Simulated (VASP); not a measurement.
**Core levels calculation of TaN (part 2 of 2)**

Continued. System: TaN (P-62m, 6 atoms in the cell). Method: Kohn-Sham DFT of a periodic cell, PBEsol, VASP PAW PBE potentials, recommended, spin-polarised (VASP 6.6.1); cutoff 520 eV, 7×7×11 k-mesh, fermi-dirac of 0.05 eV, collinear spins. The structure derives from an entry of the Crystallography Open Database.

Geometry of the input (Å; fractional positions):
```
5.1960  0.0000  0.0000
-2.5980  4.4999  0.0000
0.0000  0.0000  2.9110
Ta 0.3333  0.6667  0.5000
Ta 0.6667  0.3333  0.5000
Ta 0.0000  0.0000  0.0000
N  0.3928  0.0000  0.0000
N  0.6071  0.6071  0.0000
N  -0.0000  0.3928  0.0000
```

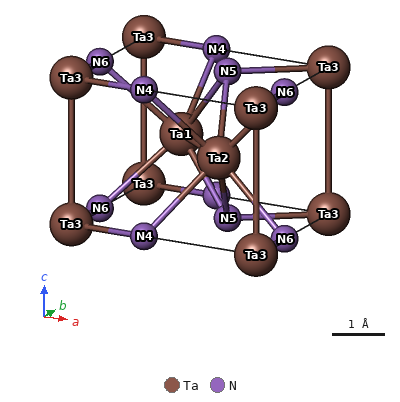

Figure 1. The structure as given in the input (ball-and-stick view of the cell of the calculation, seen slightly off an axis; atoms are numbered from 1 in the order of the input).

**Parts of OUTCAR, continued**
```
 k-point     1 :       0.0000    0.0000    0.0000
  band No.  band energies     occupation
      1     -28.0006      1.00000
      2     -28.0006      1.00000
      3     -27.6472      1.00000
      4     -27.6472      1.00000
      5     -27.4741      1.00000
      6     -27.3660      1.00000
      7     -27.2115      1.00000
      8     -27.2115      1.00000
      9     -26.5774      1.00000
     10     -10.1382      1.00000
     11      -7.3618      1.00000
     12      -7.3618      1.00000
     13      -1.2359      1.00000
     14       1.6125      1.00000
     15       1.6125      1.00000
     16       1.6765      1.00000
     17       2.4229      1.00000
     18       2.4229      1.00000
     19       3.1553      1.00000
     20       3.1553      1.00000
     21       3.9305      1.00000
     22       4.8606      1.00000
     23       6.2516      1.00000
     24       7.2613      1.00000
     25       7.2613      1.00000
     26       8.7353      0.00002
     27       8.7353      0.00002
     28      10.0062      0.00000
     29      10.0898      0.00000
     30      10.0898      0.00000
     31      10.7292      0.00000

 k-point     2 :       0.1429    0.0000    0.0000
  band No.  band energies     occupation
      1     -28.0181      1.00000
      2     -27.9960      1.00000
      3     -27.6314      1.00000
      4     -27.6244      1.00000
      5     -27.4690      1.00000
      6     -27.3706      1.00000
      7     -27.2351      1.00000
      8     -27.2157      1.00000
      9     -26.5779      1.00000
     10     -10.0023      1.00000
     11      -7.5084      1.00000
     12      -7.3904      1.00000
     13      -1.1011      1.00000
     14       0.8729      1.00000
     15       1.6867      1.00000
     16       1.9290      1.00000
     17       2.4123      1.00000
     18       2.4719      1.00000
     19       3.1262      1.00000
     20       3.2922      1.00000
     21       4.2442      1.00000
     22       4.6556      1.00000
     23       5.6429      1.00000
     24       7.1137      1.00000
     25       8.0805      0.89974
     26       8.8975      0.00000
     27       8.9870      0.00000
     28       9.3268      0.00000
     29      10.1658      0.00000
     30      10.9462      0.00000
     31      11.1465      0.00000

 k-point     3 :       0.2857    0.0000    0.0000
  band No.  band energies     occupation
      1     -28.0521      1.00000
      2     -27.9658      1.00000
      3     -27.6325      1.00000
      4     -27.5777      1.00000
      5     -27.4555      1.00000
      6     -27.3831      1.00000
      7     -27.2708      1.00000
      8     -27.2263      1.00000
      9     -26.5792      1.00000
     10      -9.6288      1.00000
     11      -7.8912      1.00000
     12      -7.4621      1.00000
     13      -0.7932      1.00000
     14       0.2123      1.00000
     15       1.2738      1.00000
     16       2.0687      1.00000
     17       2.3865      1.00000
     18       2.6347      1.00000
     19       3.4746      1.00000
     20       3.6622      1.00000
     21       4.1725      1.00000
     22       4.4482      1.00000
     23       5.1164      1.00000
     24       6.5670      1.00000
     25       8.8789      0.00000
     26       9.3233      0.00000
     27       9.6239      0.00000
     28       9.6568      0.00000
     29      10.3122      0.00000
     30      11.0403      0.00000
     31      11.5510      0.00000

 k-point     4 :       0.4286    0.0000    0.0000
  band No.  band energies     occupation
      1     -28.0757      1.00000
      2     -27.9072      1.00000
      3     -27.6915      1.00000
      4     -27.5427      1.00000
      5     -27.4396      1.00000
      6     -27.3982      1.00000
      7     -27.2748      1.00000
      8     -27.2365      1.00000
      9     -26.5803      1.00000
     10      -9.1317      1.00000
     11      -8.3829      1.00000
     12      -7.5272      1.00000
     13      -0.5956      1.00000
     14       0.0789      1.00000
     15       0.5948      1.00000
     16       2.3642      1.00000
     17       2.4454      1.00000
     18       2.8949      1.00000
     19       3.5292      1.00000
     20       3.6789      1.00000
     21       4.1693      1.00000
     22       4.3227      1.00000
     23       5.2041      1.00000
     24       5.7865      1.00000
     25       9.2490      0.00000
     26       9.8327      0.00000
     27      10.2001      0.00000
     28      10.4307      0.00000
     29      10.5756      0.00000
     30      10.6784      0.00000
     31      11.5065      0.00000

 k-point     5 :       0.1429    0.1429    0.0000
  band No.  band energies     occupation
      1     -28.0370      1.00000
      2     -27.9839      1.00000
      3     -27.6288      1.00000
      4     -27.5881      1.00000
      5     -27.4597      1.00000
      6     -27.3792      1.00000
      7     -27.2641      1.00000
      8     -27.2221      1.00000
      9     -26.5789      1.00000
     10      -9.7478      1.00000
     11      -7.7558      1.00000
     12      -7.4573      1.00000
     13      -0.8770      1.00000
     14       0.3453      1.00000
     15       1.5045      1.00000
     16       1.9043      1.00000
     17       2.4057      1.00000
     18       2.5669      1.00000
     19       3.4470      1.00000
     20       3.5355      1.00000
     21       4.3129      1.00000
     22       4.4019      1.00000
     23       5.2118      1.00000
     24       6.7812      1.00000
     25       8.8664      0.00000
     26       9.1292      0.00000
     27       9.2049      0.00000
     28       9.4363      0.00000
     29      10.4177      0.00000
     30      11.1558      0.00000
     31      11.4276      0.00000

 [... the levels of 3 k-points are left out ...]

 k-point     9 :       0.0000    0.0000    0.0909
  band No.  band energies     occupation
      1     -27.9889      1.00000
      2     -27.9889      1.00000
      3     -27.6349      1.00000

 Fermi energy:         8.1901907650

 spin component 2

 k-point     1 :       0.0000    0.0000    0.0000
  band No.  band energies     occupation
      1     -28.0006      1.00000
      2     -28.0006      1.00000
      3     -27.6472      1.00000
      4     -27.6472      1.00000
      5     -27.4741      1.00000
      6     -27.3660      1.00000
      7     -27.2115      1.00000
      8     -27.2115      1.00000
      9     -26.5774      1.00000
     10     -10.1382      1.00000
     11      -7.3618      1.00000
     12      -7.3618      1.00000
     13      -1.2359      1.00000
     14       1.6125      1.00000
     15       1.6125      1.00000
     16       1.6765      1.00000
     17       2.4229      1.00000
     18       2.4229      1.00000
     19       3.1553      1.00000
     20       3.1553      1.00000
     21       3.9305      1.00000
     22       4.8606      1.00000
     23       6.2516      1.00000
     24       7.2613      1.00000
     25       7.2613      1.00000
     26       8.7353      0.00002
     27       8.7353      0.00002
     28      10.0062      0.00000
     29      10.0898      0.00000
     30      10.0898      0.00000
     31      10.7292      0.00000

 k-point     2 :       0.1429    0.0000    0.0000
  band No.  band energies     occupation
      1     -28.0181      1.00000
      2     -27.9960      1.00000
      3     -27.6314      1.00000
      4     -27.6244      1.00000
      5     -27.4690      1.00000
      6     -27.3706      1.00000
      7     -27.2351      1.00000
      8     -27.2157      1.00000
      9     -26.5779      1.00000
     10     -10.0023      1.00000
     11      -7.5084      1.00000
     12      -7.3904      1.00000
     13      -1.1011      1.00000
     14       0.8729      1.00000
     15       1.6867      1.00000
     16       1.9290      1.00000
     17       2.4123      1.00000
     18       2.4719      1.00000
     19       3.1262      1.00000
     20       3.2922      1.00000
     21       4.2442      1.00000
     22       4.6556      1.00000
     23       5.6429      1.00000
     24       7.1137      1.00000
     25       8.0805      0.89974
     26       8.8975      0.00000
     27       8.9870      0.00000
     28       9.3269      0.00000
     29      10.1658      0.00000
     30      10.9462      0.00000
     31      11.1465      0.00000

 k-point     3 :       0.2857    0.0000    0.0000
  band No.  band energies     occupation
      1     -28.0521      1.00000
      2     -27.9658      1.00000
      3     -27.6325      1.00000
      4     -27.5777      1.00000
      5     -27.4555      1.00000
      6     -27.3831      1.00000
      7     -27.2708      1.00000
      8     -27.2262      1.00000
      9     -26.5792      1.00000
     10      -9.6288      1.00000
     11      -7.8912      1.00000
     12      -7.4621      1.00000
     13      -0.7932      1.00000
     14       0.2123      1.00000
     15       1.2738      1.00000
     16       2.0687      1.00000
     17       2.3865      1.00000
     18       2.6347      1.00000
     19       3.4746      1.00000
     20       3.6622      1.00000
     21       4.1725      1.00000
     22       4.4482      1.00000
     23       5.1164      1.00000
     24       6.5670      1.00000
     25       8.8789      0.00000
     26       9.3233      0.00000
     27       9.6239      0.00000
     28       9.6568      0.00000
     29      10.3122      0.00000
     30      11.0403      0.00000
     31      11.5509      0.00000

 k-point     4 :       0.4286    0.0000    0.0000
  band No.  band energies     occupation
      1     -28.0757      1.00000
      2     -27.9072      1.00000
      3     -27.6915      1.00000
      4     -27.5427      1.00000
      5     -27.4396      1.00000
      6     -27.3982      1.00000
      7     -27.2748      1.00000
      8     -27.2365      1.00000
      9     -26.5803      1.00000
     10      -9.1317      1.00000
     11      -8.3829      1.00000
     12      -7.5272      1.00000
     13      -0.5956      1.00000
     14       0.0789      1.00000
     15       0.5948      1.00000
     16       2.3642      1.00000
     17       2.4454      1.00000
     18       2.8949      1.00000
     19       3.5292      1.00000
     20       3.6789      1.00000
     21       4.1694      1.00000
     22       4.3227      1.00000
     23       5.2041      1.00000
     24       5.7865      1.00000
     25       9.2490      0.00000
     26       9.8327      0.00000
     27      10.2001      0.00000
     28      10.4307      0.00000
     29      10.5756      0.00000
     30      10.6784      0.00000
     31      11.5065      0.00000

 k-point     5 :       0.1429    0.1429    0.0000
  band No.  band energies     occupation
      1     -28.0369      1.00000
      2     -27.9838      1.00000
      3     -27.6288      1.00000
      4     -27.5880      1.00000
      5     -27.4597      1.00000
      6     -27.3792      1.00000
      7     -27.2640      1.00000
      8     -27.2221      1.00000
      9     -26.5789      1.00000
     10      -9.7478      1.00000
     11      -7.7558      1.00000
     12      -7.4573      1.00000
     13      -0.8770      1.00000
     14       0.3453      1.00000
     15       1.5045      1.00000
     16       1.9043      1.00000
     17       2.4057      1.00000
     18       2.5669      1.00000
     19       3.4470      1.00000
     20       3.5355      1.00000
     21       4.3129      1.00000
     22       4.4019      1.00000
     23       5.2118      1.00000
     24       6.7812      1.00000
     25       8.8664      0.00000
     26       9.1292      0.00000
     27       9.2049      0.00000
     28       9.4363      0.00000
     29      10.4177      0.00000
     30      11.1558      0.00000
     31      11.4276      0.00000

 [... the levels of 18 k-points are left out ...]

 k-point    24 :       0.2857    0.2857    0.1818
  band No.  band energies     occupation
      1     -28.0060      1.00000
      2     -27.8424      1.00000
      3     -27.7553      1.00000
      4     -27.6712      1.00000
      5     -27.6559      1.00000
      6     -27.4961      1.00000
      7     -27.2312      1.00000
      8     -27.2243      1.00000
      9     -26.7769      1.00000
     10      -8.5072      1.00000
     11      -8.1941      1.00000
     12      -7.8487      1.00000
     13      -0.1393      1.00000
     14      -0.0015      1.00000
     15       0.4019      1.00000
     16       1.9431      1.00000
     17       2.0943      1.00000
     18       2.4547      1.00000
     19       2.9622      1.00000
     20       3.3973      1.00000
     21       3.5189      1.00000
     22       5.5086      1.00000
     23       6.1845      1.00000
     24       6.2711      1.00000
     25       9.1705      0.00000
     26       9.4505      0.00000
     27       9.5764      0.00000
     28      10.0107      0.00000
     29      11.0755      0.00000
     30      11.2904      0.00000
     31      11.4308      0.00000

 [... further k-points ...]

------------------------ aborting loop because EDIFF is reached ----------------------------------------

  FORCE on cell =-STRESS in cart. coord.  units (eV):
  Direction    XX          YY          ZZ          XY          YZ          ZX
  --------------------------------------------------------------------------------------
  -------------------------------------------------------------------------------------
  Total       -0.9806200     -0.9806200     -1.8151194      0.0000000      0.0000000      0.0000000
  in kB      -23.0834229    -23.0834229    -42.7272224      0.0000000      0.0000000      0.0000000
  external PRESSURE =     -29.6313560 kB  Pullay stress =       0.0000000 kB

 VOLUME and BASIS-vectors are now :
 -----------------------------------------------------------------------------
  energy-cutoff  :      520.00
  volume of cell :       68.06
      direct lattice vectors                 reciprocal lattice vectors
     5.196000000  0.000000000  0.000000000     0.192455735  0.111114371  0.000000000
    -2.598000000  4.499867998  0.000000000     0.000000000  0.222228741  0.000000000
     0.000000000  0.000000000  2.911000000     0.000000000  0.000000000  0.343524562

 POSITION                                       TOTAL-FORCE (eV/Angst)
 -----------------------------------------------------------------------------------
     -0.00000      2.99991      1.45550        -0.000000      0.000000     -0.000000
      2.59800      1.49996      1.45550        -0.000000      0.000000     -0.000000
      0.00000      0.00000      0.00000        -0.000000      0.000000     -0.000000
      2.04125      0.00000      0.00000         0.026785      0.000000      0.000000
      1.57738      2.73209      0.00000        -0.013392     -0.023196     -0.000000
     -1.02062      1.76777      0.00000        -0.013392      0.023196     -0.000000
 -----------------------------------------------------------------------------------
    total drift:                               -0.000002     -0.000003      0.000000

  FREE ENERGIE OF THE ION-ELECTRON SYSTEM (eV)
  ---------------------------------------------------
  free  energy   TOTEN  =       -71.4477849613 eV

  energy  without entropy=      -71.4426798141  energy(sigma->0) =      -71.44523239

 total charge

# of ion       s       p       d       tot
------------------------------------------
    1        0.295   6.267   2.394   8.956
    2        0.295   6.267   2.394   8.956
    3        0.335   6.224   2.424   8.982
    4        1.232   2.551   0.000   3.783
    5        1.232   2.551   0.000   3.783
    6        1.232   2.551   0.000   3.783
--------------------------------------------------
tot          4.620  26.410   7.212  38.242

 magnetization (x)

# of ion       s       p       d       tot
------------------------------------------
    1        0.000   0.000  -0.000   0.000
    2        0.000   0.000  -0.000   0.000
    3        0.000   0.000  -0.000  -0.000
    4       -0.000  -0.000   0.000  -0.000
    5       -0.000  -0.000   0.000  -0.000
    6       -0.000  -0.000   0.000  -0.000
--------------------------------------------------
tot          0.000   0.000  -0.000  -0.000
```

**CONTCAR**
```
TaN
   1.00000000000000
     5.1959999999999997    0.0000000000000000    0.0000000000000000
    -2.5979999999999999    4.4998679981000000    0.0000000000000000
     0.0000000000000000    0.0000000000000000    2.9110000000000000
  Ta              N
     3     3
Direct
     0.3333333332999970    0.6666666667000030    0.5000000000000000
     0.6666666667000030    0.3333333332999970    0.5000000000000000
     0.0000000000000000    0.0000000000000000    0.0000000000000000
     0.3928500000000028    0.0000000000000000    0.0000000000000000
     0.6071499999999972    0.6071499999999972    0.0000000000000000
     0.0000000000000000    0.3928500000000028    0.0000000000000000

  0.00000000E+00  0.00000000E+00  0.00000000E+00
  0.00000000E+00  0.00000000E+00  0.00000000E+00
  0.00000000E+00  0.00000000E+00  0.00000000E+00
  0.00000000E+00  0.00000000E+00  0.00000000E+00
  0.00000000E+00  0.00000000E+00  0.00000000E+00
  0.00000000E+00  0.00000000E+00  0.00000000E+00
```

The VASP run behind this (6 atoms in its input) took 4.6 min (wall time) on one MPI rank of AMD EPYC 7R13 (Zen 3). Command: `mpirun -np 1 vasp_std > vasp.out`. The host was shared with other jobs.
